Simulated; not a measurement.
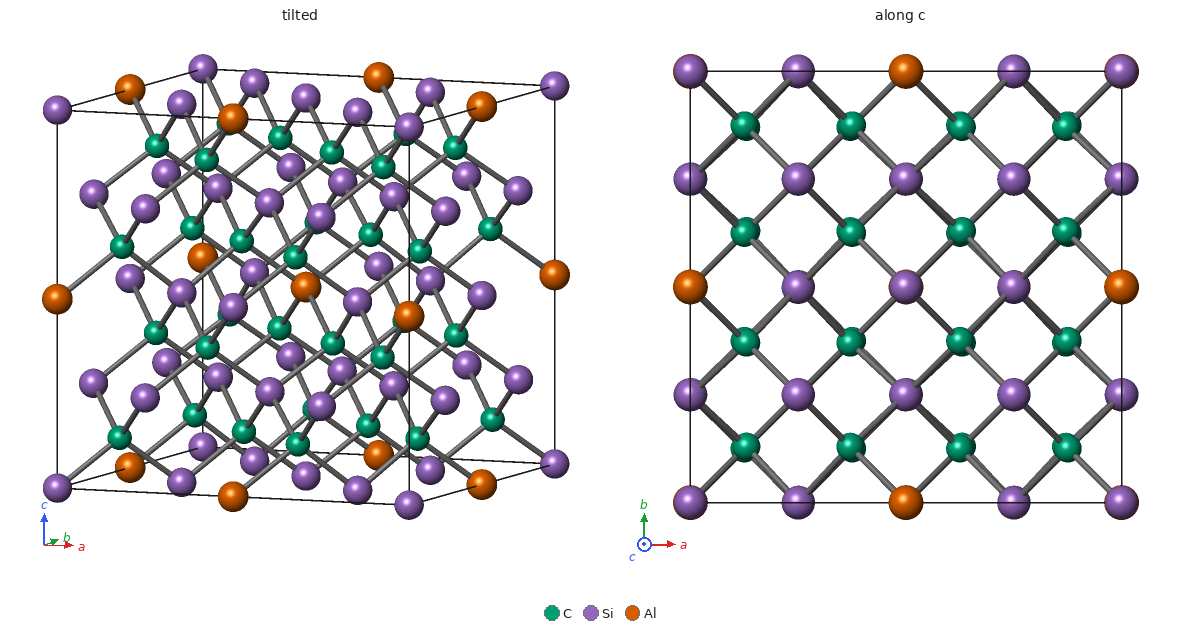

Structure drawing (ball-and-stick), viewed slightly off an axis and along the c axis. Atoms at the boundary of the drawn cell (a repeat of the simulation cell) (the box) are drawn once for each face, edge or corner they touch.

The composition is AlSi₇C₈.

Q: What are the neighbours of Al?

A: Each Al has four C in a tetrahedral arrangement.

Q: Give the coordination environment of Si.

A: Four C in a tetrahedral arrangement.

Q: Describe the bonded network.

A: The bonds build a three-dimensional framework.

Starting structure: a structure listed in the Materials Project, repeated into a supercell with a point defect put in. The atoms were relaxed in a fixed cell with DFT PBE, scalar-relativistic, plane waves, PAW.

Time and hardware: the PBE relaxation behind this (16 atoms in its input) took 4.9 min (wall time) on 4 threads of AMD EPYC (Zen 3), with a peak memory of 0.67 GiB. The host was shared, so the time is rough. The program was a development build.
